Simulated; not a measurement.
## Single-point calculation, with input and output: TaO2

TaO2 (P6₃/mmc, 6 atoms in the cell), computed with DFT PBE, scalar-relativistic, plane waves, PAW, spin-polarised.

The structure was made by swapping elements on the sites of another compound; it need not be a known phase. It belongs to a series of runs on one base structure; here: S -> O on all its sites. Figures and captions count atoms from 1; the log counts them from 0 in places.

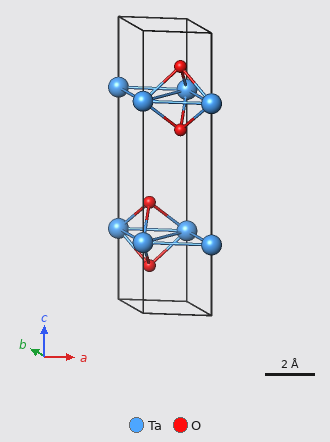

Fig. 1: The structure (ball-and-stick view of the cell of the calculation, seen slightly off an axis).

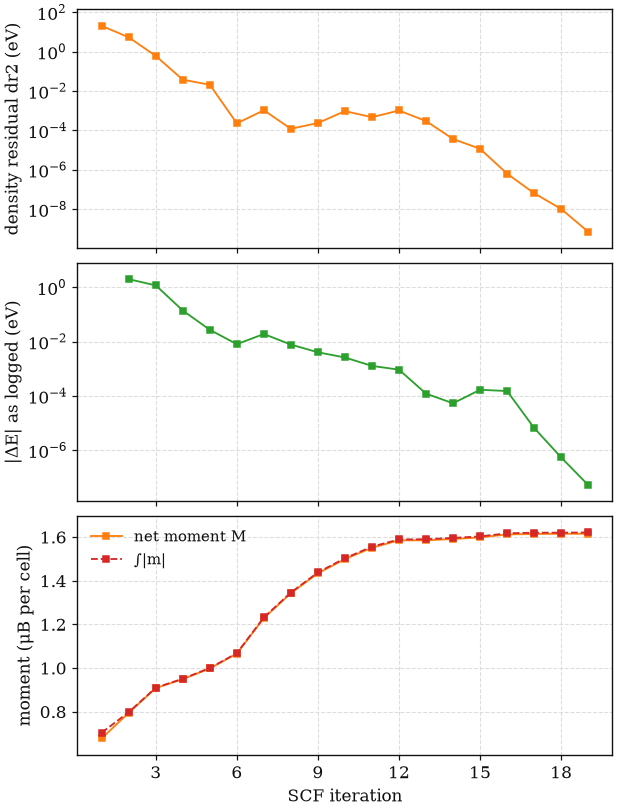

Fig. 2: Convergence of the self-consistent field: density residual dr2, size of the energy change and magnetic moment against the SCF iteration. The residual falls unevenly and jumps up by a factor of two or more 3 times on the way down. The net moment goes from 0.7 to 1.6 μB per cell.

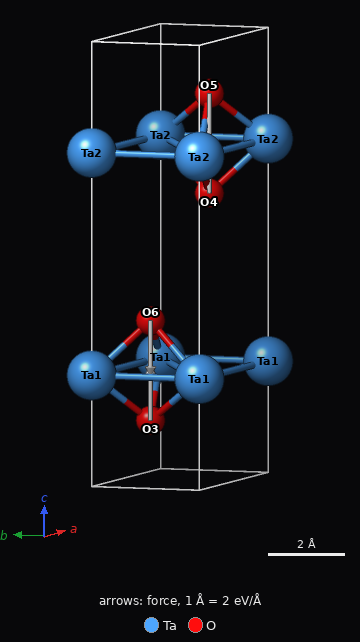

Fig. 3: Forces on the atoms as white arrows (ball-and-stick view of the cell of the calculation, seen at an oblique angle; atoms are numbered from 1 in the order of the input). The largest act on all 4 O atoms (3.03 eV/Å). The geometry is not a stationary point of this energy.

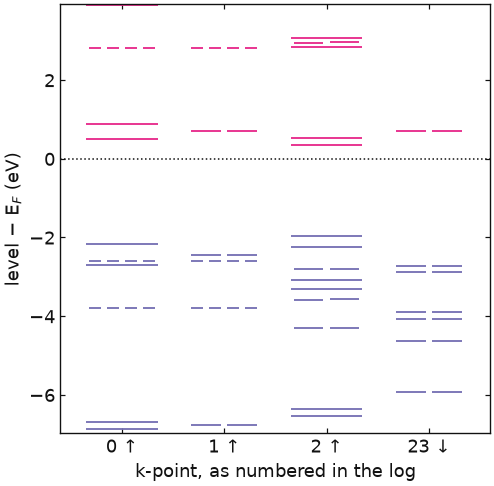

Fig. 4: Kohn–Sham levels near the Fermi level (dotted) at the few k-points that the log prints; levels within 0.02 eV of each other stand side by side. The system is metallic on the full mesh.

The input and output of the run follow.

### Input file
```yaml
crystal:
  lattice:
    - [2.8737032804, 0.0, 0.0]
    - [-1.4368516402, 2.4887000438, 0.0]
    - [0.0, 0.0, 11.9983059139]
  atoms:
    - { symbol: Ta, position: [0.0, 0.0, 0.25], spin: 1.0 }
    - { symbol: Ta, position: [0.0, 0.0, 0.75], spin: 1.0 }
    - { symbol: O, position: [0.3333333333, 0.6666666667, 0.1379011226] }
    - { symbol: O, position: [0.6666666667, 0.3333333333, 0.6379011226] }
    - { symbol: O, position: [0.6666666667, 0.3333333333, 0.8620988774] }
    - { symbol: O, position: [0.3333333333, 0.6666666667, 0.3620988774] }
basis:
  ecutwfc: 420
kpoints:
  mp_grid: { grid: [9, 9, 2] }
hamiltonian:
  xc: pbe
scf:
  occupations: { method: gaussian, width: 0.1 }
  lower_state_search: "off"
output:
  forces: true
  stress: true
  eigenvalues: true
  populations: true
magnetization:
  spin_polarized: true
```

Launched with:
```bash
dft run input.yaml --threads 1 --pin off --max-ram 2560MiB --backend cpu --events-out ev --progress --plain --runs-dir out
```

### Output
```
Engine: dft, x86_64-unknown-linux-gnu
Pseudopotentials: kind: paw
Pseudopotential: Ta, paw, valence charge 13, recommended cutoff 420 eV (normal), Ta.paw
Pseudopotential: O, paw, valence charge 6, recommended cutoff 420 eV (normal), O.paw
Functional definition: PBE
  parameter kappa = 0.804
  parameter beta = 0.06672455060314922
  exchange = pbe_x(kappa = kappa, mu = beta*pi^2/3)
  correlation = pbe_c(beta = beta)
Crystal: 6 atoms, lattice volume = 85.809 Å³
Basis set: ecut = 420 eV, 1673 PW (Γ), exchange–correlation on 40×40×162 points (8 copies of the dense FFT grid, shifted against one another)
Bands: 32, of which v1, the nominal top of the filled ones, is band 25 counted from 1 (24 counted from 0)
Symmetry: 24 space group operations
Space group: P63/mmc (ITA 194), of the structure as read, at distance tolerance 4.4e-5 Å
Magnetic group: BNS 194.263 (UNI 1493), of the structure as read, at distance tolerance 4.4e-5 Å
k-points: 24 of 162
Non-local potential: Ta, projectors of the file, l = 0: 3, l = 1: 2, l = 2: 2, l = 3: 1
Non-local potential: O, projectors of the file, l = 0: 2, l = 1: 2, l = 2: 1
PAW form: soft (Blöchl's): semilocal exchange-correlation on the pseudo side does not see the compensation charge
PAW one-centre angular grid: Ta, 590 points (default); XC on 64 Gauss nodes
PAW one-centre angular grid: O, 110 points (default); XC on 64 Gauss nodes
Initial density: superposition of atomic densities (chi_scale 0.1, normalization cell, long waves kept (reshape's long-wave potential 0.39 eV rms))
Starting moments: Σ|m| = 2 μB on 2 of 6 sites
Initial wavefunctions: pseudopotential atomic-orbital guess
Functional: x = pbe(κ = 0.804, μ = 0.2195149727645171), c = pbe(β = 0.06672455060314922)
SCF iter   1: F=—  HF=-22140.278967 eV  |F-HF|=—  |Δ(HF+E_count)|=         —  Δρ=6.93e-2 (↑4.83e-2 ↓6.93e-2)  dr2=2.04e1  dr2_m=4.83e-1  M=0.678 μB ∫|m|=0.704 μB  β_m=0.30  ethr=3.10e-3  ⟨swp⟩=7.1  Hψ=7359  notcnv=0
preconditioner: auto → none  [metal: Δε(μ)=0.017 eV  Ē_g=10.091 eV  σ=0.100 eV  W_gap=0.09  n_scr=8 (ndim 8)  ℏωp=23.4 eV  f_vac=0.175  D(μ)=6.48/eV (n_scr^D=80)  sad-step TF]
SCF iter   2: F=—  HF=-22138.278093 eV  |F-HF|=—  |Δ(HF+E_count)|=    2.00e0  Δρ=3.41e-2 (↑2.08e-2 ↓3.41e-2)  dr2=5.36e0  dr2_m=2.35e-1  M=0.795 μB ∫|m|=0.798 μB  β_m=0.30  ethr=3.10e-3  ⟨swp⟩=3.1  Hψ=2983  notcnv=0  defer=91
SCF iter   3: F=—  HF=-22137.101653 eV  |F-HF|=—  |Δ(HF+E_count)|=    1.18e0  Δρ=1.73e-2 (↑1.60e-2 ↓1.73e-2)  dr2=6.05e-1  dr2_m=1.17e-1  M=0.908 μB ∫|m|=0.910 μB  β_m=0.30  ethr=3.10e-3  ⟨swp⟩=3.2  Hψ=2808  notcnv=0  defer=90
SCF iter   4: F=—  HF=-22136.961906 eV  |F-HF|=—  |Δ(HF+E_count)|=   1.40e-1  Δρ=1.02e-2 (↑9.81e-3 ↓1.02e-2)  dr2=3.77e-2  dr2_m=5.90e-2  M=0.949 μB ∫|m|=0.951 μB  β_m=0.30  ethr=1.21e-3  ⟨swp⟩=3.2  Hψ=3060  notcnv=0  defer=96
SCF iter   5: F=—  HF=-22136.989246 eV  |F-HF|=—  |Δ(HF+E_count)|=   2.73e-2  Δρ=7.47e-3 (↑5.58e-3 ↓7.47e-3)  dr2=2.09e-2  dr2_m=3.00e-2  M=0.998 μB ∫|m|=1.000 μB  β_m=0.30  ethr=7.53e-5  ⟨swp⟩=2.3  Hψ=2491  notcnv=0  defer=96
SCF iter   6: F=—  HF=-22136.997330 eV  |F-HF|=—  |Δ(HF+E_count)|=   8.08e-3  Δρ=4.57e-3 (↑4.43e-3 ↓4.57e-3)  dr2=2.29e-4  dr2_m=1.58e-2  M=1.066 μB ∫|m|=1.068 μB  β_m=1.00  ethr=4.18e-5  ⟨swp⟩=2.1  Hψ=1959  notcnv=0  defer=96
SCF iter   7: F=—  HF=-22137.016411 eV  |F-HF|=—  |Δ(HF+E_count)|=   1.91e-2  Δρ=2.03e-3 (↑2.03e-3 ↓1.96e-3)  dr2=1.06e-3  dr2_m=2.99e-3  M=1.229 μB ∫|m|=1.232 μB  β_m=1.00  ethr=4.59e-7  ⟨swp⟩=4.2  Hψ=3986  notcnv=0  defer=96
SCF iter   8: F=—  HF=-22137.024208 eV  |F-HF|=—  |Δ(HF+E_count)|=   7.80e-3  Δρ=1.37e-3 (↑1.29e-3 ↓1.37e-3)  dr2=1.21e-4  dr2_m=1.37e-3  M=1.343 μB ∫|m|=1.346 μB  β_m=1.00  ethr=4.59e-7  ⟨swp⟩=3.1  Hψ=3240  notcnv=0  defer=96
SCF iter   9: F=—  HF=-22137.028267 eV  |F-HF|=—  |Δ(HF+E_count)|=   4.06e-3  Δρ=1.11e-3 (↑1.01e-3 ↓1.11e-3)  dr2=2.39e-4  dr2_m=8.54e-4  M=1.434 μB ∫|m|=1.438 μB  β_m=1.00  ethr=2.42e-7  ⟨swp⟩=3.0  Hψ=3222  notcnv=0  defer=95
SCF iter  10: F=—  HF=-22137.030881 eV  |F-HF|=—  |Δ(HF+E_count)|=   2.61e-3  Δρ=8.87e-4 (↑8.87e-4 ↓8.32e-4)  dr2=9.57e-4  dr2_m=4.33e-4  M=1.499 μB ∫|m|=1.503 μB  β_m=1.00  ethr=2.42e-7  ⟨swp⟩=3.1  Hψ=3373  notcnv=0  defer=95
SCF iter  11: F=—  HF=-22137.032160 eV  |F-HF|=—  |Δ(HF+E_count)|=   1.28e-3  Δρ=7.07e-4 (↑6.23e-4 ↓7.07e-4)  dr2=4.70e-4  dr2_m=2.85e-4  M=1.551 μB ∫|m|=1.556 μB  β_m=1.00  ethr=2.42e-7  ⟨swp⟩=3.4  Hψ=3491  notcnv=0  defer=95
SCF iter  12: F=—  HF=-22137.033089 eV  |F-HF|=—  |Δ(HF+E_count)|=   9.29e-4  Δρ=6.16e-4 (↑5.23e-4 ↓6.16e-4)  dr2=1.03e-3  dr2_m=1.17e-4  M=1.585 μB ∫|m|=1.589 μB  β_m=0.30  ethr=2.42e-7  ⟨swp⟩=2.2  Hψ=2593  notcnv=0  defer=95
Mixer restart at iter 12: flushing history
spin-set hold released at iteration 12 (site moments contracting): the magnetisation degrees of freedom join the quasi-Newton model from the next iteration; the mixer history was flushed
SCF iter  13: F=—  HF=-22137.033211 eV  |F-HF|=—  |Δ(HF+E_count)|=   1.22e-4  Δρ=4.31e-4 (↑3.68e-4 ↓4.31e-4)  dr2=3.00e-4  dr2_m=6.31e-5  M=1.585 μB ∫|m|=1.590 μB  β_m=0.28  ethr=2.42e-7  ⟨swp⟩=3.6  Hψ=3487  notcnv=0  defer=95
SCF iter  14: F=—  HF=-22137.033265 eV  |F-HF|=—  |Δ(HF+E_count)|=   5.38e-5  Δρ=3.24e-4 (↑2.82e-4 ↓3.24e-4)  dr2=3.67e-5  dr2_m=6.48e-5  M=1.591 μB ∫|m|=1.596 μB  β_m=0.25  ethr=2.42e-7  ⟨swp⟩=2.1  Hψ=2257  notcnv=0  defer=95
SCF iter  15: F=—  HF=-22137.033434 eV  |F-HF|=—  |Δ(HF+E_count)|=   1.69e-4  Δρ=2.42e-4 (↑2.07e-4 ↓2.42e-4)  dr2=1.17e-5  dr2_m=3.70e-5  M=1.598 μB ∫|m|=1.603 μB  β_m=0.52  ethr=7.34e-8  ⟨swp⟩=2.1  Hψ=2218  notcnv=0  defer=95
SCF iter  16: F=—  HF=-22137.033587 eV  |F-HF|=—  |Δ(HF+E_count)|=   1.52e-4  Δρ=5.42e-5 (↑5.27e-5 ↓5.42e-5)  dr2=6.37e-7  dr2_m=2.08e-6  M=1.612 μB ∫|m|=1.617 μB  β_m=0.55  ethr=2.34e-8  ⟨swp⟩=3.1  Hψ=3135  notcnv=0  defer=95
SCF iter  17: F=—  HF=-22137.033593 eV  |F-HF|=—  |Δ(HF+E_count)|=   6.65e-6  Δρ=1.75e-5 (↑1.30e-5 ↓1.75e-5)  dr2=6.49e-8  dr2_m=1.76e-7  M=1.614 μB ∫|m|=1.620 μB  β_m=0.74  ethr=2.00e-10  ⟨swp⟩=10.8  Hψ=9109  notcnv=0
iter 18 did not close the SCF: its close was put off for a magnetic moment that had not settled (scf_convergence_deferred on its scf_iter line)
SCF iter  18: F=-22137.033594 eV  HF=-22137.033594 eV  |F-HF|=2.25e-8  |Δ(HF+E_count)|=   5.46e-7  Δρ=6.66e-6 (↑4.20e-6 ↓6.66e-6)  dr2=1.03e-8  dr2_m=2.25e-8  M=1.615 μB ∫|m|=1.620 μB  β_m=0.87  ethr=1.30e-10  ⟨swp⟩=5.6  Hψ=5942  notcnv=0
SCF iter  19: F=-22137.033594 eV  HF=-22137.033594 eV  |F-HF|=3.31e-10  |Δ(HF+E_count)|=   5.25e-8  Δρ=1.14e-6 (↑1.14e-6 ↓8.29e-7)  dr2=7.19e-10  dr2_m=6.25e-10  M=1.615 μB ∫|m|=1.621 μB  ethr=2.06e-11  ⟨swp⟩=2.2  Hψ=5530  notcnv=0
SCF 1 converged in 19 iterations: F = -22137.033594 eV  dr2 = 7.19e-10
  greatest PAW one-centre occupation: 0.999 electrons in one spin orbital (limit 2), on the Ta atom at site 1 (counted from 0), in its partial waves of l = 0
SCF converged after 19 iterations
Magnetization: 1.6153 μB (25.8076 up, 24.1924 down)
Absolute magnetization: 1.6206 μB (∫|ρ↑−ρ↓|, with the PAW one-centre terms)
Spin contamination: 0.0041 ħ² per cell (⟨S²⟩ above its minimum at these occupations)
Per-site moments (μB) at R_I (Å): [(0.2617405128856618, 0.8810269435555828), (0.2617405128856618, 0.8810269435555828), (0.06825116434470474, 0.8810269435555828), (0.06825116434470474, 0.8810269435555829), (0.06825116434470459, 0.8810269435555828), (0.06825116434470448, 0.8810269435555828)]
Free energy (F): -22137.033594 eV
Harris-Foulkes:  -22137.033594 eV  (|F-HF|=3.31e-10)
Internal energy: -22137.015486 eV  (E = F + TS)
E sigma→0 (E₀):  -22137.024540 eV
Entropy (-TS):   -0.018108 eV (-3.018 meV/atom)
Fermi energy:    8.158182 eV
--- Per-component energies (eV) ---
  E_band       = -521.056561
  E_kinetic    = 1424.855178
  E_local      = -4647.131040  (includes V_loc(G=0)·N_el)
  E_nonlocal   = 219.249231
  E_hartree    = 1815.588182
  E_xc         = -730.870743
  E_vxc        = -782.978359  (∫ρ·V_xc dr)
  E_paw        = -17423.187149  (= ΣΔE_a)
  E_vpaw       = -366.238021  (= ΣTr[D̂ρ^β])
  E_aug_tail   = 0.009921  (compensation charges beyond the density's cutoff)
  E_ewald      = -2795.529065
  E_smearing   = -0.018108  (= −TS)
  E_closure    = 0.000000  (closes the sum)
  Σ components = -22137.033594   (vs F -22137.033594, Δ=0.00e0)
--- Forces (eV/Å), atoms counted from 1 ---
  atom   1  Ta    -0.00000000    -0.00000000     0.00000000
  atom   2  Ta    -0.00000000     0.00000000     0.00000000
  atom   3  O     -0.00000000    -0.00000000     3.02890392
  atom   4  O      0.00000000     0.00000000     3.02890392
  atom   5  O      0.00000000     0.00000000    -3.02890392
  atom   6  O     -0.00000000    -0.00000000    -3.02890392
  max |Σ_I F_I| component: 8.88e-16 eV/Å
--- Stress (GPa, compression-positive) ---
       10.035638       0.000000       0.000000
        0.000000      10.035638       0.000000
        0.000000       0.000000     -30.343185
  P = ⅓ Tr σ = -3.4240 GPa (-34.240 kbar)
--- Band table (eV; the first three rows and the last of 48) ---
  k-point 0 ↑: bands = ["-60.2478", "-60.2478", "-26.8655", "-26.8654", "-26.2991", "-26.2991", "-26.2991", "-26.2991", "-10.9835", "-10.9565", "-9.4731", "-9.4332", "1.2931", "1.4765", "4.3671", "4.3671", "4.3707", "4.3707", "5.4487", "5.5537", "5.5537", "5.5588", "5.5588", "5.9875", "8.6543", "9.0339", "10.9678", "10.9678", "10.9729", "10.9729", "12.0661", "12.2072"]
  k-point 1 ↑: bands = ["-60.2478", "-60.2478", "-26.8654", "-26.8654", "-26.2991", "-26.2991", "-26.2991", "-26.2991", "-10.9701", "-10.9701", "-9.4530", "-9.4530", "1.3819", "1.3819", "4.3688", "4.3688", "4.3688", "4.3688", "5.5565", "5.5565", "5.5565", "5.5565", "5.7065", "5.7065", "8.8605", "8.8605", "10.9703", "10.9703", "10.9703", "10.9703", "12.1328", "12.1328"]
  k-point 2 ↑: bands = ["-60.2360", "-60.2359", "-26.8330", "-26.8329", "-26.4594", "-26.4594", "-26.3324", "-26.3324", "-10.8117", "-10.7854", "-9.5070", "-9.4703", "1.6278", "1.8107", "3.8469", "3.8627", "4.5782", "4.5834", "4.8544", "5.0663", "5.3488", "5.3564", "5.9107", "6.1836", "8.5183", "8.6840", "11.0107", "11.1106", "11.1193", "11.2215", "12.6639", "12.7552"]
  k-point 23 ↓: bands = ["-59.9233", "-59.9233", "-26.9324", "-26.9324", "-26.7703", "-26.7703", "-26.3006", "-26.3006", "-9.6752", "-9.6752", "-9.3252", "-9.3252", "2.2410", "2.2410", "3.5379", "3.5379", "4.0922", "4.0922", "4.2723", "4.2723", "5.2692", "5.2692", "5.4369", "5.4369", "8.8772", "8.8772", "12.3070", "12.3070", "14.0216", "14.0216", "14.3118", "14.3118"]
--- Löwdin populations: 6 sites ---
  site symbol       q [e]    m [muB]
     0     Ta     11.7495     0.6356
     1     Ta     11.7495     0.6356
     2      O      6.5515     0.0750
     3      O      6.5515     0.0750
     4      O      6.5515     0.0750
     5      O      6.5515     0.0750
  spilling = 0.005899 (of n_electrons = 50.000000)
```

### File populations.tsv
```
# site	symbol	l	j	q_up	q_dn
# orbitals = lowdin
# n_electrons = 50.000000
# spilling = 0.005899
0	Ta	0_5S	-	0.979318	0.978508
0	Ta	0_6S	-	0.264115	0.239600
0	Ta	1_5P	-	2.994809	2.989128
0	Ta	2_5D	-	1.954290	1.349693
1	Ta	0_5S	-	0.979318	0.978508
1	Ta	0_6S	-	0.264115	0.239600
1	Ta	1_5P	-	2.994809	2.989128
1	Ta	2_5D	-	1.954290	1.349693
2	O	0_2S	-	0.900093	0.898176
2	O	1_2P	-	2.413192	2.340070
3	O	0_2S	-	0.900093	0.898176
3	O	1_2P	-	2.413192	2.340070
4	O	0_2S	-	0.900093	0.898176
4	O	1_2P	-	2.413192	2.340070
5	O	0_2S	-	0.900093	0.898176
5	O	1_2P	-	2.413192	2.340070
```

### Key numbers

| quantity | value |
| --- | --- |
| outcome | converged |
| space group (tolerance 0.01 Å) | P6₃/mmc (194) |
| electrons treated | 50 |
| free energy | −22137.0336 eV |
| Fermi energy | 8.158 eV |
| gap on the k-point mesh | none (metallic) |
| net moment of the cell | 1.62 μB |
| integrated absolute moment | 1.62 μB |
| pressure | −3.42 GPa |
| largest force (length of the vector) | 3.029 eV/Å |
| hardware | 1 thread of AMD EPYC (Zen 3), 192 GiB of memory available, shared host |
| wall time | 22 s |
| peak memory | 0.46 GiB |

Spin–orbit coupling is left out, which matters for Ta.
